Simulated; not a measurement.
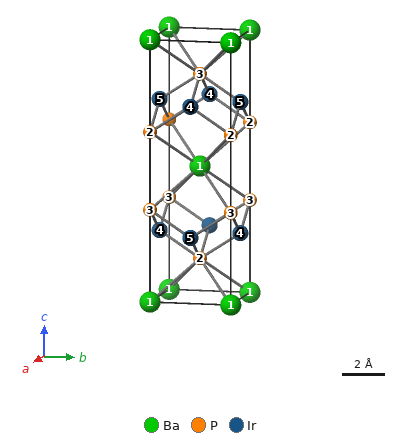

*The starting structure (ball-and-stick view of the cell 2 times as large as that of the calculation, set on its symmetry axes, seen slightly off an axis; atoms are numbered from 1 in the order of the input).*

## Run report: BaIr$_{2}$P$_{2}$, geometry relaxation (part 1 of 2)

BaIr$_{2}$P$_{2}$ (I4/mmm, 5 atoms in the cell), computed with DFT PBE, scalar-relativistic, plane waves, PAW, no spin polarisation.

The structure derives from a Materials Project entry. Figures and captions count atoms from 1; the log counts them from 0 in places.

### Log
```
basis.fft_grid_basis auto: the FFT boxes are laid along the combinations [[1, 0, 1], [0, 1, 1], [0, 0, 1]] of the cell's own vectors, 3.954, 3.954 and 6.919 Å long. The dense box has 27×27×48 points. Along the cell's own vectors, as sized, it would have 48×48×48, 3.16 times as many. Of the 16 symmetry operations that the crystal satisfies within crystal.symmetry.tolerance (time reversal apart; of a slab, those that keep its plane) the dense box along the cell's own vectors carries 16, and the one as laid loses 12 of those. basis.fft_grid_basis: typed keeps the cell's own vectors: state it where this run's energies or levels are differenced outside the engine with another run's, or held beside a run that keeps those vectors.
Engine: dft, x86_64-unknown-linux-gnu
Pseudopotentials: kind: paw
Pseudopotential: Ba, paw, valence charge 10, recommended cutoff 420 eV (normal), Ba.paw
Pseudopotential: P, paw, valence charge 5, recommended cutoff 420 eV (normal), P.paw
Pseudopotential: Ir, paw, valence charge 17, recommended cutoff 420 eV (normal), Ir.paw
Functional definition: PBE
  parameter kappa = 0.804
  parameter beta = 0.06672455060314922
  exchange = pbe_x(kappa = kappa, mu = beta*pi^2/3)
  correlation = pbe_c(beta = beta)
Crystal: 5 atoms, lattice volume = 98.933 Å³
Basis set: ecut = 420 eV, 1945 PW (Γ), FFT grids on a1+a3, a2+a3, a3, exchange–correlation on 54×54×96 points (8 copies of the dense FFT grid, shifted against one another)
Bands: 33, of which v1, the nominal top of the filled ones, is band 27 counted from 1 (26 counted from 0)
Symmetry: 16 space group operations
Space group: I4/mmm (ITA 139), of the structure as read, at distance tolerance 4.6e-5 Å
k-points: 244 of 2744
Non-local potential: Ba, projectors of the file, l = 0: 3, l = 1: 2, l = 2: 2, l = 3: 2
Non-local potential: P, projectors of the file, l = 0: 2, l = 1: 2, l = 2: 2
Non-local potential: Ir, projectors of the file, l = 0: 3, l = 1: 2, l = 2: 2, l = 3: 1
PAW form: soft (Blöchl's): semilocal exchange-correlation on the pseudo side does not see the compensation charge
PAW one-centre angular grid: Ba, 194 points (default); XC on 64 Gauss nodes
PAW one-centre angular grid: P, 110 points (default); XC on 64 Gauss nodes
PAW one-centre angular grid: Ir, 590 points (default); XC on 64 Gauss nodes
Initial density: superposition of atomic densities (neutral atoms: chi_scale 0, normalization atom), corrected by the library's trained network
Initial wavefunctions: pseudopotential atomic-orbital guess
Functional: x = pbe(κ = 0.804, μ = 0.2195149727645171), c = pbe(β = 0.06672455060314922)
SCF iter   1: F=—  HF=-31335.822578 eV  |F-HF|=—  |Δ(HF+E_count)|=         —  Δρ=2.29e-3  dr2=3.96e-3  ethr=1.77e-3  ⟨swp⟩=7.8  Hψ=38858  notcnv=0  defer=7
preconditioner: auto → Kerker (q_TF=auto, 2.466 Å⁻¹)  [metal: Δε(μ)=0.009 eV  Ē_g=8.729 eV  σ=0.050 eV  W_gap=0.10  n_scr=32 (ndim 8)  ℏωp=22.4 eV  f_vac=0.000  D(μ)=2.67/eV (n_scr^D=20)]
SCF iter   2: F=—  HF=-31335.822839 eV  |F-HF|=—  |Δ(HF+E_count)|=   2.62e-4  Δρ=1.21e-3  dr2=7.66e-4  ethr=7.33e-6  ⟨swp⟩=2.1  Hψ=16873  notcnv=0  defer=74
SCF iter   3: F=—  HF=-31335.823190 eV  |F-HF|=—  |Δ(HF+E_count)|=   3.51e-4  Δρ=3.16e-4  dr2=1.76e-4  ethr=1.42e-6  ⟨swp⟩=2.2  Hψ=10839  notcnv=0  defer=74
SCF iter   4: F=—  HF=-31335.823202 eV  |F-HF|=—  |Δ(HF+E_count)|=   1.23e-5  Δρ=1.25e-4  dr2=3.62e-5  ethr=3.25e-7  ⟨swp⟩=2.3  Hψ=11581  notcnv=0  defer=74
SCF iter   5: F=—  HF=-31335.823213 eV  |F-HF|=—  |Δ(HF+E_count)|=   1.05e-5  Δρ=2.52e-5  dr2=1.20e-6  ethr=6.70e-8  ⟨swp⟩=2.1  Hψ=11855  notcnv=0  defer=74
SCF iter   6: F=—  HF=-31335.823212 eV  |F-HF|=—  |Δ(HF+E_count)|=   1.34e-7  Δρ=8.13e-6  dr2=1.30e-7  ethr=2.21e-9  ⟨swp⟩=2.0  Hψ=13525  notcnv=0  defer=74
SCF iter   7: F=-31335.823212 eV  HF=-31335.823212 eV  |F-HF|=1.67e-8  |Δ(HF+E_count)|=   1.02e-8  Δρ=2.63e-6  dr2=2.14e-8  ethr=1.85e-10  ⟨swp⟩=10.3  Hψ=39006  notcnv=0
SCF 1 converged in 7 iterations: F = -31335.823212 eV  dr2 = 2.14e-8
  greatest PAW one-centre occupation: 1.000 electrons in one spin orbital (limit 2), on the Ir atom at site 4 (counted from 0), in its partial waves of l = 0
relax step   1: F+E_penalty+E_count = -31335.82321246 eV  Δ(F+E_penalty+E_count) = +0.000e0 eV  max|allowed force component| = 2.918e-1 eV/Å  Δτ_max = 0.0000 Å  P = +2.938 GPa  Ω = 98.933 Å³  fix = [volume]  reactions: volume +2.938 GPa  (7 SCF iters, dr2 threshold 1.00e-7 eV, accepted)
Initial density: handed on by an earlier stage of this run
Initial wavefunctions: those handed on with the density
iter 1 solved again at ethr=2.78e-6 eV; its pass at ethr=3.10e-3 eV (dr2=1.50e-3 eV) is discarded
SCF iter   1: F=—  HF=-31335.829660 eV  |F-HF|=—  |Δ(HF+E_count)|=         —  Δρ=1.03e-3  dr2=1.57e-3  ethr=2.78e-6  ⟨swp⟩=2.3  Hψ=49928  notcnv=0
preconditioner: auto → Kerker (q_TF=auto, 2.466 Å⁻¹)  [metal: Δε(μ)=0.008 eV  Ē_g=8.677 eV  σ=0.050 eV  W_gap=0.09  n_scr=32 (ndim 8)  ℏωp=22.4 eV  f_vac=0.000  D(μ)=2.77/eV (n_scr^D=24)]
SCF iter   2: F=—  HF=-31335.829401 eV  |F-HF|=—  |Δ(HF+E_count)|=   2.59e-4  Δρ=6.28e-4  dr2=6.76e-4  ethr=2.78e-6  ⟨swp⟩=1.0  Hψ=8055  notcnv=0
SCF iter   3: F=—  HF=-31335.829230 eV  |F-HF|=—  |Δ(HF+E_count)|=   1.71e-4  Δρ=1.22e-4  dr2=2.68e-5  ethr=1.25e-6  ⟨swp⟩=2.0  Hψ=11572  notcnv=0
SCF iter   4: F=—  HF=-31335.829246 eV  |F-HF|=—  |Δ(HF+E_count)|=   1.57e-5  Δρ=3.98e-5  dr2=5.33e-6  ethr=4.97e-8  ⟨swp⟩=2.0  Hψ=14103  notcnv=0
iter 5 did not close the SCF: its close was put off for the readings that it lacked (scf_convergence_deferred on its scf_iter line)
SCF iter   5: F=-31335.829245 eV  HF=-31335.829245 eV  |F-HF|=9.71e-8  |Δ(HF+E_count)|=   1.08e-6  Δρ=1.22e-5  dr2=2.49e-7  ethr=9.88e-9  ⟨swp⟩=2.0  Hψ=12164  notcnv=0
SCF iter   6: F=-31335.829245 eV  HF=-31335.829245 eV  |F-HF|=5.32e-9  |Δ(HF+E_count)|=   1.53e-8  Δρ=2.29e-6  dr2=1.16e-8  ethr=4.61e-10  ⟨swp⟩=4.3  Hψ=38595  notcnv=0
SCF 2 converged in 6 iterations: F = -31335.829245 eV  dr2 = 1.16e-8
relax step   2: F+E_penalty+E_count = -31335.82924464 eV  Δ(F+E_penalty+E_count) = -6.032e-3 eV  max|allowed force component| = 3.074e-2 eV/Å  Δτ_max = 0.0186 Å  P = +1.836 GPa  Ω = 98.933 Å³  fix = [volume]  reactions: volume +1.836 GPa  (6 SCF iters, dr2 threshold 5.00e-7 eV, accepted)
iter 1 solved again at ethr=3.55e-8 eV; its pass at ethr=3.10e-3 eV (dr2=1.92e-5 eV) is discarded
SCF iter   1: F=—  HF=-31335.829316 eV  |F-HF|=—  |Δ(HF+E_count)|=         —  Δρ=1.07e-4  dr2=1.71e-5  ethr=3.55e-8  ⟨swp⟩=3.0  Hψ=43086  notcnv=0
preconditioner: auto → Kerker (q_TF=auto, 2.466 Å⁻¹)  [metal: Δε(μ)=0.009 eV  Ē_g=8.680 eV  σ=0.050 eV  W_gap=0.10  n_scr=32 (ndim 8)  ℏωp=22.4 eV  f_vac=0.000  D(μ)=2.77/eV (n_scr^D=24)]
SCF iter   2: F=—  HF=-31335.829330 eV  |F-HF|=—  |Δ(HF+E_count)|=   1.32e-5  Δρ=6.43e-5  dr2=6.93e-6  ethr=3.17e-8  ⟨swp⟩=1.1  Hψ=8077  notcnv=0
SCF iter   3: F=—  HF=-31335.829328 eV  |F-HF|=—  |Δ(HF+E_count)|=   2.07e-6  Δρ=1.18e-5  dr2=3.73e-7  ethr=1.28e-8  ⟨swp⟩=2.0  Hψ=12333  notcnv=0
iter 4 did not close the SCF: its close was put off for the readings that it lacked (scf_convergence_deferred on its scf_iter line)
SCF iter   4: F=-31335.829327 eV  HF=-31335.829327 eV  |F-HF|=8.35e-9  |Δ(HF+E_count)|=   7.76e-8  Δρ=4.37e-6  dr2=3.06e-8  ethr=6.91e-10  ⟨swp⟩=2.0  Hψ=13731  notcnv=0
iter 5 did not close the SCF: its close was put off for the readings that it lacked (scf_convergence_deferred on its scf_iter line)
SCF iter   5: F=-31335.829327 eV  HF=-31335.829327 eV  |F-HF|=1.24e-9  |Δ(HF+E_count)|=   1.41e-9  Δρ=8.32e-7  dr2=2.18e-9  ethr=5.66e-11  ⟨swp⟩=2.0  Hψ=12033  notcnv=0
SCF iter   6: F=-31335.829327 eV  HF=-31335.829327 eV  |F-HF|=4.73e-11  |Δ(HF+E_count)|=  1.82e-11  Δρ=2.15e-7  dr2=1.08e-10  ethr=4.03e-12  ⟨swp⟩=4.3  Hψ=33829  notcnv=0
SCF 3 converged in 6 iterations: F = -31335.829327 eV  dr2 = 1.08e-10
relax step   3: F+E_penalty+E_count = -31335.82932746 eV  Δ(F+E_penalty+E_count) = -8.282e-5 eV  max|allowed force component| = 2.301e-3 eV/Å  Δτ_max = 0.0018 Å  P = +1.945 GPa  Ω = 98.933 Å³  energy of the carried Pulay correction = -3.633e-18 eV  fix = [volume]  reactions: volume +1.945 GPa  (6 SCF iters, dr2 threshold 5.91e-8 eV, accepted)
Initial wavefunctions: pseudopotential atomic-orbital guess (no wavefunctions were taken with the density)
iter 1 solved again at ethr=6.12e-7 eV; its pass at ethr=3.10e-3 eV (dr2=3.31e-4 eV) is discarded
SCF iter   1: F=—  HF=-31335.829334 eV  |F-HF|=—  |Δ(HF+E_count)|=         —  Δρ=9.89e-6  dr2=1.38e-8  ethr=6.12e-7  ⟨swp⟩=3.2  Hψ=62267  notcnv=0
eigensolver tolerance schedule: the retry pair's looser diagonalisation over-reported the residual by 23970.15 of it (diagonalisation noise at an unbounded share of the residual, at the tolerance the schedule requests for it); recorded, not acted on — ethr = c·dr2/N_el stays at c = 1.0e-1
preconditioner: auto → Kerker (q_TF=auto, 2.466 Å⁻¹)  [metal: Δε(μ)=0.009 eV  Ē_g=8.681 eV  σ=0.050 eV  W_gap=0.10  n_scr=32 (ndim 8)  ℏωp=22.4 eV  f_vac=0.000  D(μ)=2.77/eV (n_scr^D=24)]
SCF iter   2: F=—  HF=-31335.829350 eV  |F-HF|=—  |Δ(HF+E_count)|=   1.58e-5  Δρ=4.99e-6  dr2=3.31e-9  ethr=2.55e-11  ⟨swp⟩=4.0  Hψ=24737  notcnv=0
iter 3 did not close the SCF: its close was put off for the readings that it lacked (scf_convergence_deferred on its scf_iter line)
SCF iter   3: F=-31335.829350 eV  HF=-31335.829350 eV  |F-HF|=3.64e-11  |Δ(HF+E_count)|=   5.89e-9  Δρ=4.78e-7  dr2=7.85e-11  ethr=6.12e-12  ⟨swp⟩=2.0  Hψ=14633  notcnv=0
iter 4 did not close the SCF: its close was put off for the readings that it lacked (scf_convergence_deferred on its scf_iter line)
SCF iter   4: F=-31335.829350 eV  HF=-31335.829350 eV  |F-HF|=3.64e-12  |Δ(HF+E_count)|=  5.46e-11  Δρ=1.55e-7  dr2=9.30e-12  ethr=1.00e-12  ⟨swp⟩=1.1  Hψ=8075  notcnv=0
iter 5 did not close the SCF: its close was put off for the readings that it lacked (scf_convergence_deferred on its scf_iter line)
SCF iter   5: F=-31335.829350 eV  HF=-31335.829350 eV  |F-HF|=3.64e-12  |Δ(HF+E_count)|=  3.64e-12  Δρ=1.80e-8  dr2=5.10e-13  ethr=1.00e-12  ⟨swp⟩=1.1  Hψ=8120  notcnv=0
iter 6 did not close the SCF: its close was put off for the readings that it lacked (scf_convergence_deferred on its scf_iter line)
SCF iter   6: F=-31335.829350 eV  HF=-31335.829350 eV  |F-HF|=7.28e-12  |Δ(HF+E_count)|=    0.00e0  Δρ=6.87e-9  dr2=9.14e-14  ethr=1.00e-12  ⟨swp⟩=1.2  Hψ=8168  notcnv=0
SCF iter   7: F=-31335.829350 eV  HF=-31335.829350 eV  |F-HF|=0.00e0  |Δ(HF+E_count)|=  3.64e-12  Δρ=1.50e-9  dr2=7.29e-15  ethr=1.00e-12  ⟨swp⟩=5.4  Hψ=30154  notcnv=0
SCF 4 converged in 7 iterations: F = -31335.829350 eV  dr2 = 7.29e-15
relax step   4: F+E_penalty+E_count = -31335.82935018 eV  Δ(F+E_penalty+E_count) = -2.272e-5 eV  max|allowed force component| = 2.338e-3 eV/Å  Δτ_max = 0.0000 Å  P = +1.945 GPa  Ω = 98.933 Å³  fix = [volume]  reactions: volume +1.945 GPa  stress off target by 1.16e-2 GPa on what of the cell is left free  SCF on the basis re-selected at this cell (its energy is not comparable with the rows above)  (7 SCF iters)
```

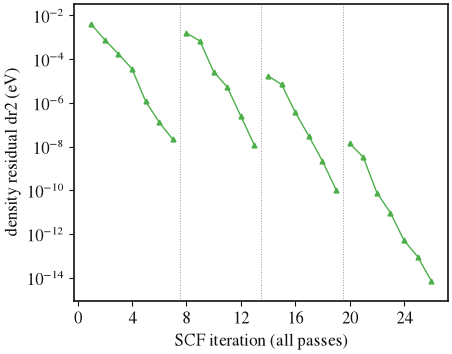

*Convergence of the self-consistent field: density residual dr2 against the SCF iteration. The dotted lines part the SCF passes of the relaxation: geometry steps, rejected trials and re-solves on a re-selected basis.*

The passes take 7, 6, 6 and 7 iterations.

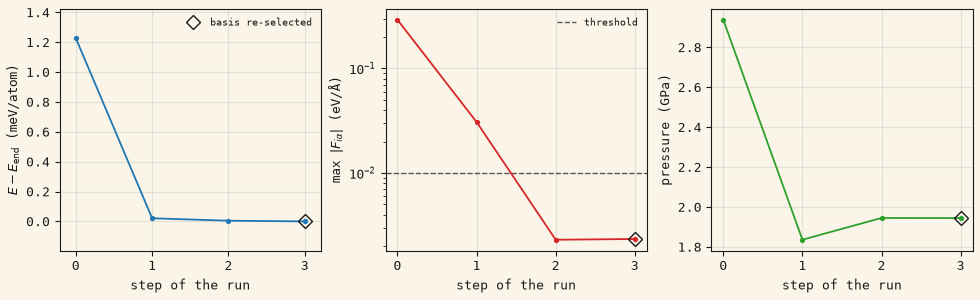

*Progress of the relaxation, step by step (the first geometry is step 0 here and step 1 in the log).*

Run time: the PBE fixed-volume relaxation behind this (5 atoms in its input) took 45 s on 2 threads of Intel Xeon 6975P-C (Granite Rapids), with a peak memory of 0.9 GiB. The command was `dft run input.yaml --threads 2 --pin off --max-ram 5120MiB --backend cpu --events-out ev --progress --plain --runs-dir out`. The host was shared, so the time is rough. The program was a development build.
